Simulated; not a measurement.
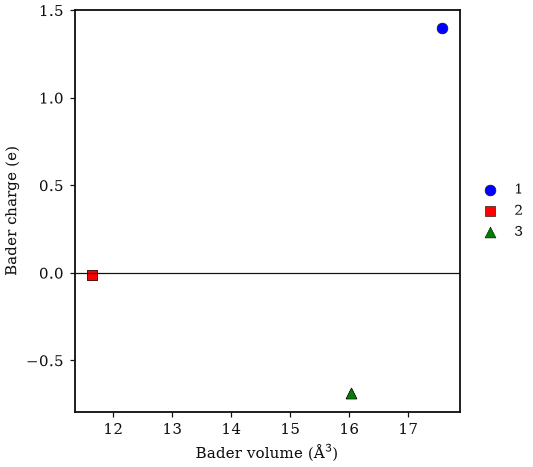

Bader charges of the atoms (positive: electrons lost), against the volumes of their basins.

System: NdNi$_{2}$P$_{2}$, space group I4/mmm (No. 139), 5 atoms in the cell.

Computed with an electronic-structure code: DFT with PBE, PAW plane waves, no spin polarisation, 6×6×6 k mesh, Fermi-Dirac smearing of 0.016 eV.

### Which number is which element?

1 is Nd; 2 is Ni; 3 is P. The Bader charges are Nd +1.40 e, Ni −0.01 e and P −0.69 e.

The open f shell carries no moment in this run, so this isn't likely the ground state. This magnetic state lies 325 meV an atom above the lowest one found. Spin-orbit coupling is left out, which matters for Nd.

Timing: the run behind this (5 atoms in its input) took 42 s of wall time on one thread (processor not recorded). The program was a development build.
